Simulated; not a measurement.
## Two runs on SnS

System: SnS (2 atoms in the cell).
Method of run A: DFT, LDA, dispersion d3bj, plane waves, PAW, no spin polarisation.

The structure derives from an entry of the Crystallography Open Database. Text and figures count atoms from 1; the logs count them from 0 in places.

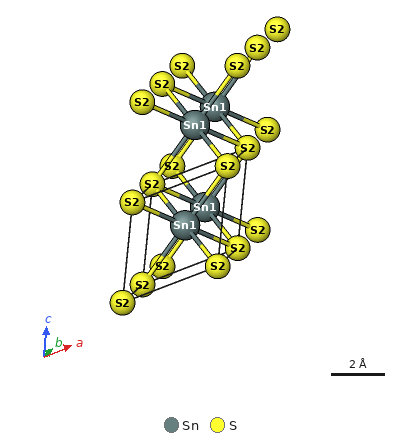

Fig. 1: The structure as given in the input (ball-and-stick view of the reduced cell, repeated 1 × 2 × 2, seen slightly off an axis; atoms are numbered from 1 in the order of the input).

## The input, run A
```yaml
crystal:
  lattice:
    - [0.0, 2.8985530027, 2.8985530027]
    - [2.884132341, 0.0144206617, 2.884132341]
    - [2.884132341, 2.884132341, 0.0144206617]
  atoms:
    - { symbol: Sn, position: [0.5, 0.5, 0.5] }
    - { symbol: S, position: [0.0, 0.0, 0.0] }
basis:
  ecutwfc: 420
kpoints:
  mp_grid: { grid: [8, 8, 8] }
hamiltonian:
  xc: lda
  dispersion: d3bj
scf:
  occupations: { method: gaussian, width: 0.05 }
  initial_density: { chi_scale: 0.1 }
output:
  forces: true
  eigenvalues: true
  stress: true
```

Command:
```bash
dft run input.yaml --threads 1 --pin off --max-ram 2560MiB --backend cpu --events-out ev --progress --plain --runs-dir out
```

Hardware: 1 thread of AMD EPYC (Zen 5), 32 GiB of memory available, shared host.

## Output, shortened to warnings, some set-up lines, iterations and results (run A)
```
Warning: the engine holds no damping parameters fitted to this dispersion correction and functional, so the run takes those fitted to pbe (hamiltonian.dispersion, under Limitations)
Basis set: ecut = 420 eV, 941 PW (Γ)
Symmetry: 8 space group operations
k-points: 95 of 512
Initial density: superposition of atomic densities (chi_scale 0.1, normalization cell, long waves kept (reshape's long-wave potential 0.00 eV rms))
[...]
SCF iter   1: F=—  HF=-6750.659147 eV  |F-HF|=—  |Δ(HF+E_count)|=         —  Δρ=1.54e-2  dr2=1.56e-1  ethr=3.10e-3  ⟨swp⟩=5.7  Hψ=7534  notcnv=0
SCF iter   2: F=—  HF=-6750.628631 eV  |F-HF|=—  |Δ(HF+E_count)|=   3.05e-2  Δρ=7.52e-3  dr2=3.24e-2  ethr=7.82e-4  ⟨swp⟩=2.0  Hψ=2462  notcnv=0
SCF iter   3: F=—  HF=-6750.623321 eV  |F-HF|=—  |Δ(HF+E_count)|=   5.31e-3  Δρ=1.29e-3  dr2=7.20e-4  ethr=1.62e-4  ⟨swp⟩=2.4  Hψ=1849  notcnv=0
SCF iter   4: F=—  HF=-6750.623029 eV  |F-HF|=—  |Δ(HF+E_count)|=   2.92e-4  Δρ=1.69e-4  dr2=1.17e-5  ethr=3.60e-6  ⟨swp⟩=2.3  Hψ=2183  notcnv=0
SCF iter   5: F=—  HF=-6750.623028 eV  |F-HF|=—  |Δ(HF+E_count)|=   1.77e-6  Δρ=2.82e-5  dr2=2.76e-7  ethr=5.85e-8  ⟨swp⟩=2.4  Hψ=1854  notcnv=0
SCF iter   6: F=-6750.623028 eV  HF=-6750.623028 eV  |F-HF|=5.65e-10  |Δ(HF+E_count)|=   6.09e-8  Δρ=1.80e-6  dr2=5.39e-10  ethr=5.00e-10  ⟨swp⟩=6.2  Hψ=6171  notcnv=0
SCF 1 converged in 6 iterations: F = -6750.623028 eV  dr2 = 5.39e-10
SCF converged after 6 iterations
Free energy (F): -6750.623028 eV
Harris-Foulkes:  -6750.623028 eV  (|F-HF|=5.65e-10)
Internal energy: -6750.623028 eV  (E = F + TS)
E sigma→0 (E₀):  -6750.623028 eV
Fermi energy:    8.813767 eV
--- Per-component energies (eV) ---
  E_band       = -101.716060
  E_kinetic    = 292.515424
  E_local      = -1050.130693  (includes V_loc(G=0)·N_el)
  E_nonlocal   = 1.065038
  E_hartree    = 597.929420
  E_xc         = -476.057754
  E_vxc        = -186.965439  (∫ρ·V_xc dr)
  E_paw        = -4559.640374  (= ΣΔE_a)
  E_vpaw       = -354.058983  (= ΣTr[D̂ρ^β])
  E_aug_tail   = 0.000001  (compensation charges beyond the density's cutoff)
  E_ewald      = -1556.198757
  E_disp       = -0.683428  (pairwise vdW)
  E_core_change = 0.578096  (= ΣΔE_core)
  E_smearing   = -0.000000  (= −TS)
  E_closure    = 0.000000  (closes the sum)
  Σ components = -6750.623028   (vs F -6750.623028, Δ=0.00e0)
--- Forces (eV/Å), atoms counted from 1 ---
  atom   1  Sn     0.00000000    -0.00000000    -0.00000000
  atom   2  S     -0.00000000     0.00000000     0.00000000
  max |Σ_I F_I| component: 3.67e-29 eV/Å
--- Stress (GPa, compression-positive) ---
       -4.819195      -0.000000      -0.000000
       -0.000000      -4.817312      -0.213349
       -0.000000      -0.213349      -4.817312
  P = ⅓ Tr σ = -4.8179 GPa (-48.179 kbar)
```

The input of run B differs as follows (lines with − go, lines with + come):
```diff
-  xc: lda
+  xc: pbe
-  initial_density: { chi_scale: 0.1 }
```

Predict how the results change.

The total energies belong to different methods, so their difference says nothing on which is more stable or more accurate. The pressure goes from −4.82 to −0.01 GPa. The functional changes from LDA to PBE. Along LDA, PBEsol, PBE and RPBE the binding weakens and the preferred volume grows, so the same cell is under more pressure with the later ones. The number of SCF iterations is the same.

## Output, shortened to warnings, some set-up lines, iterations and results (run B)
```
Basis set: ecut = 420 eV, 941 PW (Γ), exchange–correlation on 60×60×60 points (8 copies of the dense FFT grid, shifted against one another)
Symmetry: 8 space group operations
k-points: 95 of 512
Initial density: superposition of atomic densities (neutral atoms: chi_scale 0, normalization atom), corrected by the library's trained network
[...]
SCF iter   1: F=—  HF=-6927.773072 eV  |F-HF|=—  |Δ(HF+E_count)|=         —  Δρ=5.47e-4  dr2=9.41e-5  ethr=1.77e-3  ⟨swp⟩=5.8  Hψ=7745  notcnv=0
SCF iter   2: F=—  HF=-6927.771832 eV  |F-HF|=—  |Δ(HF+E_count)|=   1.24e-3  Δρ=3.93e-4  dr2=5.59e-5  ethr=4.70e-7  ⟨swp⟩=3.0  Hψ=3222  notcnv=0
SCF iter   3: F=—  HF=-6927.771840 eV  |F-HF|=—  |Δ(HF+E_count)|=   8.75e-6  Δρ=1.66e-4  dr2=8.87e-6  ethr=2.79e-7  ⟨swp⟩=2.1  Hψ=2152  notcnv=0
SCF iter   4: F=—  HF=-6927.771857 eV  |F-HF|=—  |Δ(HF+E_count)|=   1.70e-5  Δρ=5.31e-5  dr2=1.36e-6  ethr=4.44e-8  ⟨swp⟩=2.0  Hψ=2280  notcnv=0
SCF iter   5: F=—  HF=-6927.771857 eV  |F-HF|=—  |Δ(HF+E_count)|=   7.67e-7  Δρ=1.43e-5  dr2=1.09e-7  ethr=6.78e-9  ⟨swp⟩=2.1  Hψ=2023  notcnv=0
SCF iter   6: F=-6927.771857 eV  HF=-6927.771857 eV  |F-HF|=1.53e-8  |Δ(HF+E_count)|=   6.45e-8  Δρ=4.74e-6  dr2=1.22e-8  ethr=5.00e-10  ⟨swp⟩=5.0  Hψ=5462  notcnv=0
SCF 1 converged in 6 iterations: F = -6927.771857 eV  dr2 = 1.22e-8
SCF converged after 6 iterations
Free energy (F): -6927.771857 eV
Harris-Foulkes:  -6927.771857 eV  (|F-HF|=1.53e-8)
Internal energy: -6927.771857 eV  (E = F + TS)
E sigma→0 (E₀):  -6927.771857 eV
Fermi energy:    9.222988 eV
--- Per-component energies (eV) ---
  E_band       = -96.697908
  E_kinetic    = 291.597772
  E_local      = -1043.775090  (includes V_loc(G=0)·N_el)
  E_nonlocal   = -4.303770
  E_hartree    = 598.872588
  E_xc         = -480.765214
  E_vxc        = -184.416139  (∫ρ·V_xc dr)
  E_paw        = -4732.515959  (= ΣΔE_a)
  E_vpaw       = -353.540508  (= ΣTr[D̂ρ^β])
  E_aug_tail   = 0.000001  (compensation charges beyond the density's cutoff)
  E_ewald      = -1556.198757
  E_disp       = -0.683428  (pairwise vdW)
  E_smearing   = -0.000000  (= −TS)
  E_closure    = 0.000000  (closes the sum)
  Σ components = -6927.771857   (vs F -6927.771857, Δ=0.00e0)
--- Forces (eV/Å), atoms counted from 1 ---
  atom   1  Sn     0.00000000     0.00000000     0.00000000
  atom   2  S     -0.00000000     0.00000000     0.00000000
  max |Σ_I F_I| component: 3.67e-29 eV/Å
--- Stress (GPa, compression-positive) ---
       -0.014713      -0.000000      -0.000000
       -0.000000      -0.012793      -0.191948
       -0.000000      -0.191948      -0.012793
  P = ⅓ Tr σ = -0.0134 GPa (-0.134 kbar)
```

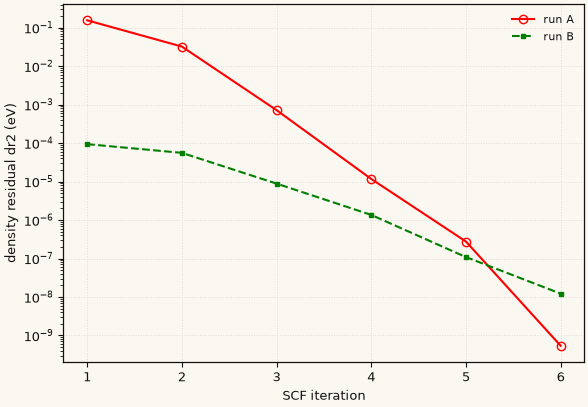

Fig. 2: Convergence of the two runs: density residual dr2 against the SCF iteration. Run A takes 6 iterations in all, and run B takes 6.

## The two runs side by side

```tsv
quantity	run A	run B
outcome	converged	converged
free energy per atom (eV)	−3375.3115	−3463.8859
gap on the mesh (eV)	0.61	0.59
pressure (GPa)	−4.82	−0.01
largest force (eV/Å)	0.000	0.000
SCF iterations	6	6
irreducible k-points	95	95
plane waves at Γ	941	941
wall time (shared host)	1.1 s	1.2 s
```

For run A: Warnings: the dispersion correction has no parameters fitted for this combination and takes those fitted for PBE.
